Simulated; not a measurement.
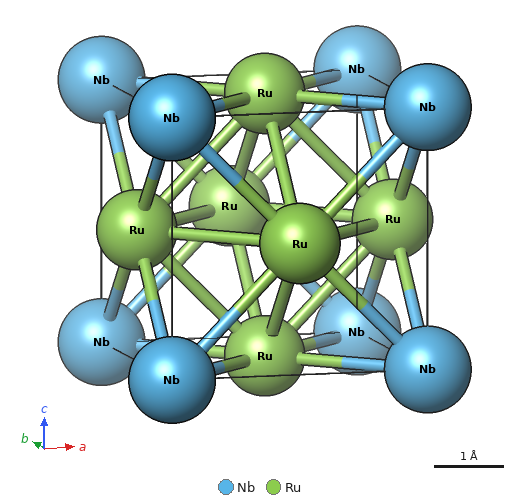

Shown here is a ball-and-stick view of the crystal, taken slightly off an axis. The edges of the conventional unit cell are marked.

Find the formula by counting the atoms in the cell.

NbRu3. The cell holds 1 Nb, 3 Ru, counting shared atoms by their share.

To which lattice type does it belong?

Primitive cubic.

Name the space group.

Pm-3m (No. 221), with Nb on 1a and Ru on 3c.

The structure is a structure as deposited in the Crystallography Open Database, scaled to 100.6 % of the listed volume; no relaxation was done. The program was used for an electronic-structure calculation on it.

Cost: the run behind this (4 atoms in its input) took 26 s of wall time on one thread (processor not recorded). The program was a development build.
